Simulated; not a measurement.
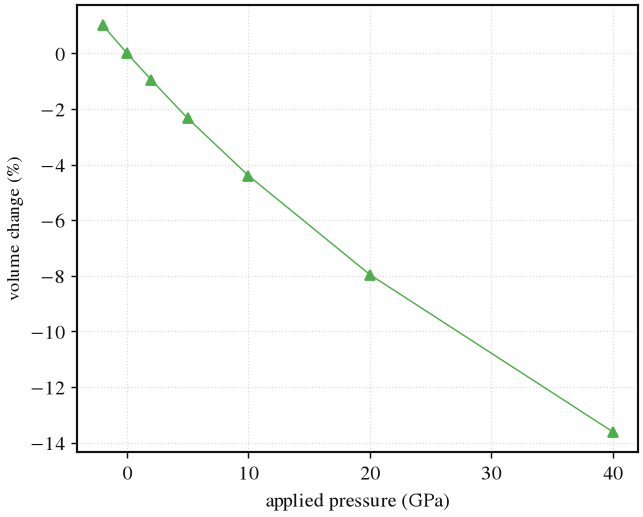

Plotted: volume change against applied pressure for AlGaN₂, space group P-4m2 (No. 115).

The given structure:
```cif
data_structure
_symmetry_space_group_name_H-M 'P 1'
_symmetry_Int_Tables_number 1
_cell_length_a 3.1385
_cell_length_b 3.1385
_cell_length_c 4.4224
_cell_angle_alpha 90.000
_cell_angle_beta 90.000
_cell_angle_gamma 90.000
_cell_volume 43.56
loop_
_atom_site_label
_atom_site_type_symbol
_atom_site_fract_x
_atom_site_fract_y
_atom_site_fract_z
_atom_site_occupancy
Al1 Al 0.50000 0.50000 0.50000 1
Ga1 Ga 0.00000 0.00000 0.00000 1
N1 N 0.50000 0.00000 0.73910 1
N2 N 0.00000 0.50000 0.26090 1
```

Calculation: volume, enthalpy and cell of a crystal along a series of hydrostatic pressures at zero temperature, keeping its symmetry; changes are against the given cell; the k mesh follows the cell and the gap; plane waves with PAW datasets, Γ-centred k mesh. Level: r2SCAN, no spin polarisation.

```csv
setting,value
wave cutoff,500 eV
occupations,Gaussian
k mesh at zero pressure,8×8×6
smearing width at zero pressure,0.02 eV
```

From this curve and the settings, what does the calculation give for the band gap, change of a and change of c at the same points?

The band gap stays open and runs from 3.292 eV at applied pressure −2 GPa to 3.929 eV at 40 GPa. The change of a falls from 0.32 % at applied pressure −2 GPa to −4.63 % at 40 GPa. The change of c falls from 0.35 % at applied pressure −2 GPa to −5.02 % at 40 GPa.

| applied pressure (GPa) | band gap (eV) | change of a (%) | change of c (%) |
| --- | --- | --- | --- |
| −2 | 3.292 | 0.32 | 0.35 |
| 0 | 3.369 | 0.00 | 0.00 |
| 2 | 3.444 | −0.32 | −0.33 |
| 5 | 3.552 | −0.78 | −0.80 |
| 10 | 3.719 | −1.47 | −1.52 |
| 20 | 3.895 | −2.68 | −2.83 |
| 40 | 3.929 | −4.63 | −5.02 |

Timing: 7 timed runs behind this (inputs of 4 atoms) took 9.9 to 44 s of wall time each (median 28 s), on one thread of Arm Neoverse V2 or Intel Xeon 6975P-C (Granite Rapids). For example: r2SCAN cell relaxation, 44 s. Launch command: `dft run input.yaml --threads 1 --pin off --max-ram 2560MiB --backend cpu --events-out ev --progress --plain --runs-dir out`. The hosts were shared with other jobs. The program was a development build.
